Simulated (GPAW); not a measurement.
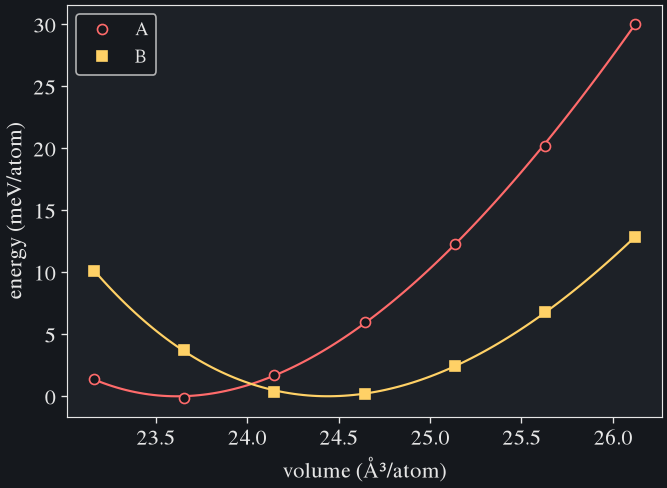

The figure compares two calculations of the energy against volume, each curve from its own zero. The first is for MnSe, space group F-43m (No. 216).

The cell holds 2 atoms.

Calculation (GPAW 26.7.0): PAW DFT in plane waves, on a grid or in atomic orbitals, collinear spins; energies at scaled volumes of the given cell, shape and fractions fixed, counted from the fit's minimum, third-order Birch-Murnaghan fit. Level: PBEsol with D4, collinear spin.

k mesh 6×6×6; occupations Fermi–Dirac; smearing width 0.05 eV; potentials PAW data sets made by gpaw setup for the functional; wave cutoff 600 eV; program settings basis pw.

In the second, the level changes from PBEsol with D4 to BLYP with D4.

### Which of A and B is the second calculation, and what did the change do?

B. The equilibrium volume rises from 23.62 to 24.44 Å³/atom (+3.5 %) and the bulk modulus falls from 47.5 to 42.4 GPa (−11 %).

V0 and the bulk modulus come from third-order Birch–Murnaghan fits.

Wall-clock times with 2 atoms in the input: PBEsol+D4 equation of state, 99 s on one thread of Intel Xeon 6975P-C (Granite Rapids); BLYP+D4 equation of state, 2.8 min on one thread of Arm Neoverse V1. Each time covers all that its run computed. The hosts were shared with other jobs.
